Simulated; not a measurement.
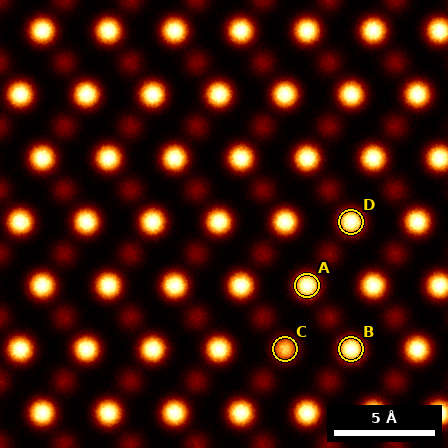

Dark-field STEM-like image of TiTe (P6_3/mmc, No. 194) along [100]. Simulation: incoherent imaging, intensity Z^1.7 per atom, probe width 1.01 Å, thin sample. Shot noise was added.

The sample is 3 repeats (11.5 Å) thick. One point defect was put into the perfect crystal, without relaxing the atoms around it. Brightness is counted from the darkest point of the image. Host structure: the input geometry of a calculation.

Which ringed column holds the defect, and does it scatter more or less than its equals?

C; it scatters less. The column holds 3 atoms (Te) through the sample, and one Te atom is missing, so its peak drops to about 65 % of that of its equals.

The calculation behind this (4 atoms in its input) needed 8.3 s of wall time on 2 threads (processor not recorded). The program was a development build.
